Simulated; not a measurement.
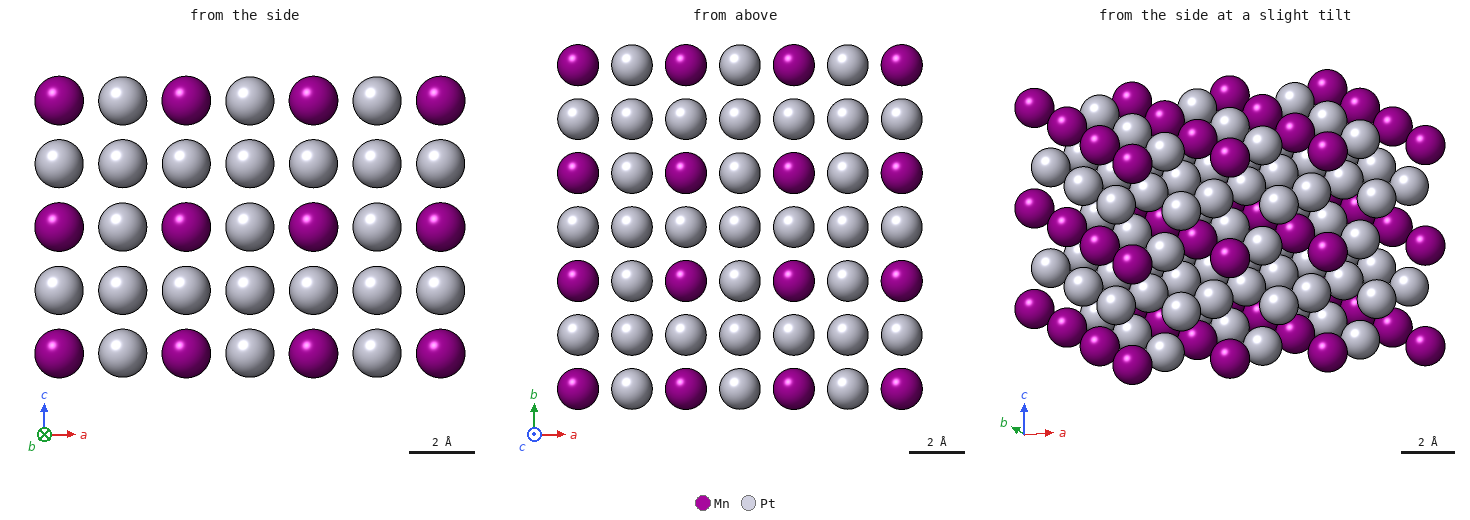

A spheres-only picture of a periodic slab, seen from the side, from above and from the side at a slight tilt. The surface normal points up in side views; the vacuum is left out. 3×3 cells are drawn in the plane, with atoms at the edges repeated.

The cell holds 3 Mn, 7 Pt. The slab was cut from bulk MnPt3 (Pm-3m).

Are the two faces alike, and what ends them?

The top face ends in Mn and Pt, the bottom face in Mn and Pt. The two faces are alike.

What is the thickness of the slab?

About 8 Å from the lowest to the highest atom.

What is the order of the atomic planes, starting from the top?

Five planes: MnPt / Pt / MnPt / Pt / MnPt.

Name the surface by its Miller indices.

(1 0 0).

Origin of the cell: a structure based on an entry of the Crystallography Open Database, from which, or from its relaxed cell, a slab was cut. The atoms were relaxed in a fixed cell with DFT PBE, scalar-relativistic, plane waves, PAW.

Time and hardware: the PBE relaxation behind this (10 atoms in its input) took 3.4 min on 2 threads of Intel Xeon Platinum 8488C (Sapphire Rapids), with a peak memory of 1.4 GiB. The host was shared, so the time is rough. The program was a development build.
